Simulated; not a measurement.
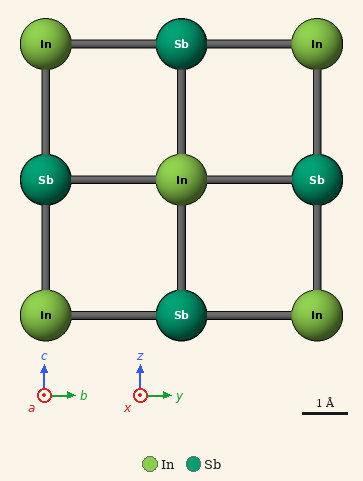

A crystal of InSb (Fm-3m): the cell is strained along z alone, with the atoms kept at their fractional coordinates. x, y and z are the Cartesian axes of the input. The picture shows the reference cell. Style: ball-and-stick. Shown: the conventional cell (4 times the calculation's cell), along the a axis. Lengths and directions refer to the drawn axes.

Method: DFT LDA, scalar-relativistic, plane waves, PAW. Settings: plane-wave cutoff 420 eV; k-point mesh 14 × 14 × 14; occupations gaussian; smearing width 0.15 eV; no spin polarisation. Energies (free energies at the smearing named) are counted from the cell as listed in its source, which wasn't relaxed.

```
CELL_PARAMETERS angstrom
0.00000 3.07351 3.07351
3.07351 0.00000 3.07351
3.07351 3.07351 0.00000
ATOMIC_POSITIONS crystal
In 0.00000 0.00000 0.00000
Sb 0.50000 0.50000 0.50000
```

### What energies does the calculation give (the strain: −0.0200, −0.0150, −0.0100, −0.0050, 0.0000, 0.0050, 0.0100, 0.0150, 0.0175, 0.0200)?

```csv
strain,ΔE (meV/atom)
−0.0200,−11.6
−0.0150,−9.4
−0.0100,−6.7
−0.0050,−3.5
0.0000,0.0
0.0050,3.9
0.0100,8.1
0.0150,12.7
0.0175,15.1
0.0200,17.5
```

Of the computed points the lowest is at the strain −0.02, −11.6 meV/atom. The energy is still falling at the end of the range, so the minimum along this coordinate lies there or beyond. The end points stand at −11.6 meV/atom (−0.02) and 17.5 meV/atom (0.02). The unrelaxed reference is under a pressure of −4.1 GPa, which tilts the curve. The distortion takes the space group from Fm-3m to I4/mmm. At the strain −0.02 the cell of the drawing goes c 6.147 → 6.024 Å.

As a plot:

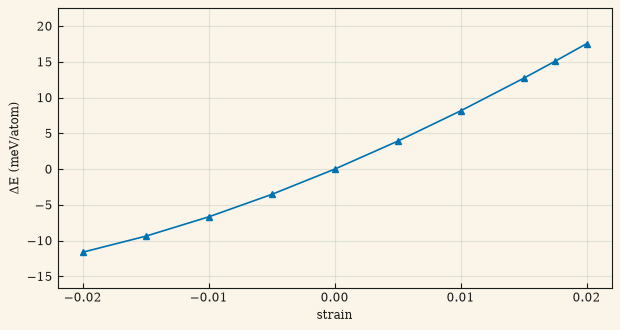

Run times: 9 of the runs behind this (LDA single point; inputs of 2 atoms) took 5.4 to 13 s of wall time each (median 12 s), on one thread (processor not recorded). The program was a development build.
